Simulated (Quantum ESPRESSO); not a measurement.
## Electronic-structure run of PtTe (part 1 of 3)

The run: band-structure run of PtTe (4 atoms in the cell). Method and program: Kohn-Sham DFT of a periodic cell, LDA, GBRV 1.5 LDA, no spin polarisation (Quantum ESPRESSO 7.5).

The structure derives from an entry of the Crystallography Open Database.

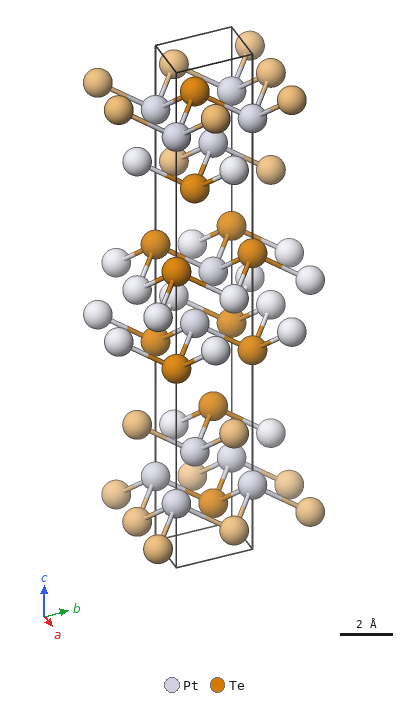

The structure as given in the input (ball-and-stick view of the cell 3 times as large as that of the calculation, set on its symmetry axes, seen slightly off an axis; neighbours outside the cell are drawn fainter).

Results in brief:

- outcome: converged
- space group (tolerance 0.01 Å): R-3m (166)
- electrons treated: 44
- free energy: −6459.6420 eV
- Fermi energy of the self-consistent step: 11.925 eV
- gap on the k-point mesh: none (metallic)
- pressure: −1.52 GPa
- largest force (length of the vector): 0.476 eV/Å
- hardware: 2 threads of Arm Neoverse V2, 112 GiB of memory available, shared host
- wall time: 4.3 min (CPU time 8.6 min)
- peak memory: 0.5 GiB

Remarks:

Notes on the run: negative rho. Spin–orbit coupling is left out, which matters for Pt.

Input:
```
&CONTROL
  calculation = 'scf'
  prefix = 'pwscf'
  outdir = './tmp'
  pseudo_dir = './pseudo'
  tprnfor = .true.
  tstress = .true.
  disk_io = 'low'
/
&SYSTEM
  ibrav = 0
  celldm(1) = 8
  nat = 4
  ntyp = 2
  ecutwfc = 45
  ecutrho = 360
  nbnd = 31
  occupations = 'smearing'
  smearing = 'fd'
  degauss = 0.00367493
/
&ELECTRONS
  conv_thr = 8d-10
  electron_maxstep = 120
  mixing_beta = 0.5
/
ATOMIC_SPECIES
Pt   195.0840 pt_lda_v1.4.uspp.F.UPF
Te   127.6000 te_lda_v1.uspp.F.UPF
CELL_PARAMETERS alat
  0.4680771595442   0.2702444740694   1.5734411227369
 -0.4680771595442   0.2702444740694   1.5734411227369
  0.0000000000000  -0.5404889481388   1.5734411227369
ATOMIC_POSITIONS crystal
Pt     0.1296666667    0.1296666667    0.1296666667
Pt     0.8703333333    0.8703333333    0.8703333333
Te     0.4020000000    0.4020000000    0.4020000000
Te     0.5980000000    0.5980000000    0.5980000000
K_POINTS automatic
8 8 8 0 0 0
```

File bands.in:
```
&CONTROL
  calculation = 'bands'
  prefix = 'pwscf'
  outdir = './tmp'
  pseudo_dir = './pseudo'
  disk_io = 'low'
  verbosity = 'high'
/
&SYSTEM
  ibrav = 0
  celldm(1) = 8
  nat = 4
  ntyp = 2
  ecutwfc = 45
  ecutrho = 360
  nbnd = 31
  occupations = 'smearing'
  smearing = 'fd'
  degauss = 0.00367493
/
&ELECTRONS
  conv_thr = 1d-08
  electron_maxstep = 120
  mixing_beta = 0.5
  diago_full_acc = .true.
  startingwfc = 'random'
/
ATOMIC_SPECIES
Pt   195.0840 pt_lda_v1.4.uspp.F.UPF
Te   127.6000 te_lda_v1.uspp.F.UPF
CELL_PARAMETERS alat
  0.4680771595442   0.2702444740694   1.5734411227369
 -0.4680771595442   0.2702444740694   1.5734411227369
  0.0000000000000  -0.5404889481388   1.5734411227369
ATOMIC_POSITIONS crystal
Pt     0.1296666667    0.1296666667    0.1296666667
Pt     0.8703333333    0.8703333333    0.8703333333
Te     0.4020000000    0.4020000000    0.4020000000
Te     0.5980000000    0.5980000000    0.5980000000
K_POINTS crystal
60
 0.0000000000  0.0000000000  0.0000000000 1
 0.0625000000  0.0000000000  0.0000000000 1
 0.1250000000  0.0000000000  0.0000000000 1
 0.1875000000  0.0000000000  0.0000000000 1
 0.2500000000  0.0000000000  0.0000000000 1
 0.3125000000  0.0000000000  0.0000000000 1
 0.3750000000  0.0000000000  0.0000000000 1
 0.4375000000  0.0000000000  0.0000000000 1
 0.5000000000  0.0000000000  0.0000000000 1
 0.5000000000  0.0372665819 -0.0372665819 1
 0.5000000000  0.0745331637 -0.0745331637 1
 0.5000000000  0.1117997456 -0.1117997456 1
 0.5000000000  0.1490663274 -0.1490663274 1
 0.5000000000  0.1863329093 -0.1863329093 1
 0.8136670907  0.5000000000  0.1863329093 1
 0.7788151918  0.5000000000  0.2211848082 1
 0.7439632928  0.5000000000  0.2560367072 1
 0.7091113938  0.5000000000  0.2908886062 1
 0.6742594948  0.5000000000  0.3257405052 1
 0.6394075959  0.5000000000  0.3605924041 1
 0.6045556969  0.5000000000  0.3954443031 1
 0.5697037979  0.5000000000  0.4302962021 1
 0.5348518990  0.5000000000  0.4651481010 1
 0.5000000000  0.5000000000  0.5000000000 1
 0.3750000000  0.3750000000  0.3750000000 1
 0.2500000000  0.2500000000  0.2500000000 1
 0.1250000000  0.1250000000  0.1250000000 1
 0.0000000000  0.0000000000  0.0000000000 1
 0.0311969504  0.0000000000 -0.0311969504 1
 0.0623939008  0.0000000000 -0.0623939008 1
 0.0935908513  0.0000000000 -0.0935908513 1
 0.1247878017  0.0000000000 -0.1247878017 1
 0.1559847521  0.0000000000 -0.1559847521 1
 0.1871817025  0.0000000000 -0.1871817025 1
 0.2183786530  0.0000000000 -0.2183786530 1
 0.2495756034  0.0000000000 -0.2495756034 1
 0.2807725538  0.0000000000 -0.2807725538 1
 0.3119695042  0.0000000000 -0.3119695042 1
 0.3431664546  0.0000000000 -0.3431664546 1
 0.6568335454  0.3431664546  0.0000000000 1
 0.6254668363  0.3745331637  0.0000000000 1
 0.5941001272  0.4058998728  0.0000000000 1
 0.5627334181  0.4372665819  0.0000000000 1
 0.5313667091  0.4686332909  0.0000000000 1
 0.5000000000  0.5000000000  0.0000000000 1
 0.6568335454  0.6568335454  0.1863329093 1
 0.6411501908  0.6411501908  0.2176996184 1
 0.6254668363  0.6254668363  0.2490663274 1
 0.6097834818  0.6097834818  0.2804330365 1
 0.5941001272  0.5941001272  0.3117997456 1
 0.5784167727  0.5784167727  0.3431664546 1
 0.5627334181  0.5627334181  0.3745331637 1
 0.5470500636  0.5470500636  0.4058998728 1
 0.5313667091  0.5313667091  0.4372665819 1
 0.5156833545  0.5156833545  0.4686332909 1
 0.5000000000  0.5000000000  0.5000000000 1
 0.5000000000  0.0000000000  0.0000000000 1
 0.6045556969  0.1143888182  0.1143888182 1
 0.7091113938  0.2287776364  0.2287776364 1
 0.8136670907  0.3431664546  0.3431664546 1
```

Launch command:
```bash
OMP_NUM_THREADS=1 mpirun -n 2 pw.x -nk 2 -in pw.in > pw.out
OMP_NUM_THREADS=1 mpirun -n 2 pw.x -nk 2 -in bands.in > bands.out
```

Output:
```
This program is part of the open-source Quantum ESPRESSO suite
     for quantum simulation of materials; please cite
         "P. Giannozzi et al., J. Phys.:Condens. Matter 21 395502 (2009);
         "P. Giannozzi et al., J. Phys.:Condens. Matter 29 465901 (2017);
         "P. Giannozzi et al., J. Chem. Phys. 152 154105 (2020);
          URL
     in publications or presentations arising from this work. More details at

     Message from routine setup:
     using ibrav=0 with symmetry is DISCOURAGED, use correct ibrav instead

     K-points division:     npool     =       2
     Subspace diagonalization in iterative solution of the eigenvalue problem:
     a serial algorithm will be used

     G-vector sticks info
     --------------------
     sticks:   dense  smooth     PW     G-vecs:    dense   smooth      PW
     Sum        2743    1373    427                70571    24863    4411

     Using Slab Decomposition

     bravais-lattice index     =            0
     lattice parameter (alat)  =       8.0000  a.u.
     unit-cell volume          =     611.4289 (a.u.)^3
     number of atoms/cell      =            4
     number of atomic types    =            2
     number of electrons       =        44.00
     number of Kohn-Sham states=           31
     kinetic-energy cutoff     =      45.0000  Ry
     charge density cutoff     =     360.0000  Ry
     scf convergence threshold =      8.0E-10
     mixing beta               =       0.5000
     number of iterations used =            8  plain     mixing
     Exchange-correlation= SLA  PZ   NOGX NOGC
                           (   1   1   0   0   0   0   0)

     celldm(1)=   8.000000  celldm(2)=   0.000000  celldm(3)=   0.000000
     celldm(4)=   0.000000  celldm(5)=   0.000000  celldm(6)=   0.000000

     crystal axes: (cart. coord. in units of alat)
               a(1) = (   0.468077   0.270244   1.573441 )
               a(2) = (  -0.468077   0.270244   1.573441 )
               a(3) = (   0.000000  -0.540489   1.573441 )

     reciprocal axes: (cart. coord. in units 2 pi/alat)
               b(1) = (  1.068200  0.616726  0.211850 )
               b(2) = ( -1.068200  0.616726  0.211850 )
               b(3) = (  0.000000 -1.233451  0.211850 )

     PseudoPot. # 1 for Pt read from file:
     pt_lda_v1.4.uspp.F.UPF
     Pseudo is Ultrasoft + core correction, Zval = 16.0
     Generated by new atomic code, or converted to UPF format
     Using radial grid of  985 points,  6 beta functions with:
                l(1) =   0
                l(2) =   0
                l(3) =   1
                l(4) =   1
                l(5) =   2
                l(6) =   2
     Q(r) pseudized with  8 coefficients,  rinner =    1.300   1.300   1.300
                                                       1.300   1.300

     PseudoPot. # 2 for Te read from file:
     te_lda_v1.uspp.F.UPF
     Pseudo is Ultrasoft + core correction, Zval =  6.0
     Generated by new atomic code, or converted to UPF format
     Using radial grid of  891 points,  5 beta functions with:
                l(1) =   0
                l(2) =   0
                l(3) =   1
                l(4) =   1
                l(5) =   2
     Q(r) pseudized with  6 coefficients,  rinner =    1.800   1.800   1.800
                                                       1.800   1.800

     atomic species   valence    mass     pseudopotential
     Pt               16.00   195.08400     Pt( 1.00)
     Te                6.00   127.60000     Te( 1.00)

     12 Sym. Ops., with inversion, found

   Cartesian axes

     site n.     atom                  positions (alat units)
         1        Pt     tau(   1) = (  -0.0000000   0.0000000   0.6120686  )
         2        Pt     tau(   2) = (  -0.0000000   0.0000000   4.1082548  )
         3        Te     tau(   3) = (   0.0000000  -0.0000000   1.8975700  )
         4        Te     tau(   4) = (  -0.0000000   0.0000000   2.8227534  )

     number of k points=    65  Fermi-Dirac smearing, width (Ry)=  0.0037
                       cart. coord. in units 2pi/alat
        k(    1) = (   0.0000000   0.0000000   0.0000000), wk =   0.0039062
        k(    2) = (   0.0000000  -0.1541814   0.0264812), wk =   0.0234375
        k(    3) = (   0.0000000  -0.3083628   0.0529625), wk =   0.0234375
        k(    4) = (   0.0000000  -0.4625441   0.0794437), wk =   0.0234375
        k(    5) = (   0.0000000   0.6167255  -0.1059249), wk =   0.0117188
        k(    6) = (  -0.1335250  -0.0770907   0.0529625), wk =   0.0234375
        k(    7) = (  -0.1335250  -0.2312721   0.0794437), wk =   0.0468750
        k(    8) = (  -0.1335250  -0.3854535   0.1059249), wk =   0.0468750
        k(    9) = (  -0.1335250   0.6938162  -0.0794437), wk =   0.0468750
        k(   10) = (  -0.1335250   0.5396348  -0.0529625), wk =   0.0468750
        k(   11) = (  -0.1335250   0.3854535  -0.0264812), wk =   0.0468750
        k(   12) = (  -0.1335250   0.2312721   0.0000000), wk =   0.0234375
        k(   13) = (  -0.2670500  -0.1541814   0.1059249), wk =   0.0234375
        k(   14) = (  -0.2670500  -0.3083628   0.1324062), wk =   0.0468750
        k(   15) = (  -0.2670500   0.7709069  -0.0529625), wk =   0.0468750
        k(   16) = (  -0.2670500   0.6167255  -0.0264812), wk =   0.0468750
        k(   17) = (  -0.2670500   0.4625441   0.0000000), wk =   0.0234375
        k(   18) = (  -0.4005750  -0.2312721   0.1588874), wk =   0.0234375
        k(   19) = (  -0.4005750   0.8479976  -0.0264812), wk =   0.0468750
        k(   20) = (  -0.4005750   0.6938162   0.0000000), wk =   0.0234375
        k(   21) = (   0.5341000   0.3083628  -0.2118499), wk =   0.0117188
        k(   22) = (   0.0000000   0.0000000   0.0794437), wk =   0.0078125
        k(   23) = (   0.0000000  -0.1541814   0.1059249), wk =   0.0234375
        k(   24) = (   0.0000000  -0.3083628   0.1324062), wk =   0.0234375
        k(   25) = (   0.0000000   0.7709069  -0.0529625), wk =   0.0234375
        k(   26) = (   0.0000000   0.6167255  -0.0264812), wk =   0.0234375
        k(   27) = (   0.0000000   0.4625441   0.0000000), wk =   0.0234375
        k(   28) = (   0.0000000   0.3083628   0.0264812), wk =   0.0234375
        k(   29) = (  -0.1335250  -0.0770907   0.1324062), wk =   0.0234375
        k(   30) = (  -0.1335250  -0.2312721   0.1588874), wk =   0.0468750
        k(   31) = (  -0.1335250   0.8479976  -0.0264812), wk =   0.0468750
        k(   32) = (  -0.1335250   0.6938162   0.0000000), wk =   0.0468750
        k(   33) = (  -0.1335250   0.5396348   0.0264812), wk =   0.0468750
        k(   34) = (  -0.1335250   0.3854535   0.0529625), wk =   0.0468750
        k(   35) = (  -0.2670500  -0.1541814   0.1853687), wk =   0.0234375
        k(   36) = (  -0.2670500   0.9250883   0.0000000), wk =   0.0468750
        k(   37) = (  -0.2670500   0.7709069   0.0264812), wk =   0.0468750
        k(   38) = (  -0.2670500   0.6167255   0.0529625), wk =   0.0468750
        k(   39) = (  -0.2670500   0.4625441   0.0794437), wk =   0.0468750
        k(   40) = (   0.6676250   0.3854535  -0.1853687), wk =   0.0234375
        k(   41) = (   0.6676250   0.2312721  -0.1588874), wk =   0.0468750
        k(   42) = (   0.6676250   0.0770907  -0.1324062), wk =   0.0468750
        k(   43) = (   0.6676250  -0.0770907  -0.1059249), wk =   0.0234375
        k(   44) = (   0.5341000   0.3083628  -0.1324062), wk =   0.0234375
        k(   45) = (   0.5341000   0.1541814  -0.1059249), wk =   0.0468750
        k(   46) = (   0.4005750   0.2312721  -0.0794437), wk =   0.0234375
        k(   47) = (   0.0000000   0.0000000   0.1588874), wk =   0.0078125
        k(   48) = (   0.0000000  -0.1541814   0.1853687), wk =   0.0234375
        k(   49) = (   0.0000000   0.9250883   0.0000000), wk =   0.0234375
        k(   50) = (   0.0000000   0.7709069   0.0264812), wk =   0.0234375
        k(   51) = (   0.0000000   0.6167255   0.0529625), wk =   0.0234375
        k(   52) = (  -0.1335250  -0.0770907   0.2118499), wk =   0.0234375
        k(   53) = (  -0.1335250   1.0021790   0.0264812), wk =   0.0468750
        k(   54) = (  -0.1335250   0.8479976   0.0529625), wk =   0.0468750
        k(   55) = (  -0.1335250   0.6938162   0.0794437), wk =   0.0468750
        k(   56) = (   0.8011500   0.4625441  -0.1588874), wk =   0.0234375
        k(   57) = (   0.8011500   0.3083628  -0.1324062), wk =   0.0468750
        k(   58) = (   0.8011500   0.1541814  -0.1059249), wk =   0.0234375
        k(   59) = (   0.6676250   0.3854535  -0.1059249), wk =   0.0234375
        k(   60) = (   0.0000000   0.0000000   0.2383311), wk =   0.0078125
        k(   61) = (   0.0000000   1.0792697   0.0529625), wk =   0.0234375
        k(   62) = (   0.0000000   0.9250883   0.0794437), wk =   0.0234375
        k(   63) = (   0.9346750   0.5396348  -0.1324062), wk =   0.0234375
        k(   64) = (   0.9346750   0.3854535  -0.1059249), wk =   0.0234375
        k(   65) = (   0.0000000   0.0000000  -0.3177748), wk =   0.0039062

     Dense  grid:    70571 G-vectors     FFT dimensions: (  81,  81,  81)

     Smooth grid:    24863 G-vectors     FFT dimensions: (  60,  60,  60)

     Initial potential from superposition of free atoms

     starting charge      42.9996, renormalised to      44.0000

     negative rho (up, down):  3.659E-01 0.000E+00
     Starting wfcs are   32 randomized atomic wfcs

     Self-consistent Calculation

     iteration #  1     ecut=    45.00 Ry     beta= 0.50
     Davidson diagonalization with overlap
     ethr =  1.00E-02,  avg # of iterations =  6.0

     negative rho (up, down):  3.381E-01 0.000E+00

     total energy              =    -473.50044630 Ry
     estimated scf accuracy    <       2.83624408 Ry

     iteration #  2     ecut=    45.00 Ry     beta= 0.50
     Davidson diagonalization with overlap
     ethr =  6.45E-03,  avg # of iterations =  2.0

     negative rho (up, down):  3.431E-01 0.000E+00

     total energy              =    -473.96551721 Ry
     estimated scf accuracy    <       5.24187895 Ry

     iteration #  3     ecut=    45.00 Ry     beta= 0.50
     Davidson diagonalization with overlap
     ethr =  6.45E-03,  avg # of iterations =  2.0

     negative rho (up, down):  3.420E-01 0.000E+00

     total energy              =    -474.75812930 Ry
     estimated scf accuracy    <       0.08658455 Ry

     iteration #  4     ecut=    45.00 Ry     beta= 0.50
     Davidson diagonalization with overlap
     ethr =  1.97E-04,  avg # of iterations =  2.7

     negative rho (up, down):  3.403E-01 0.000E+00
```
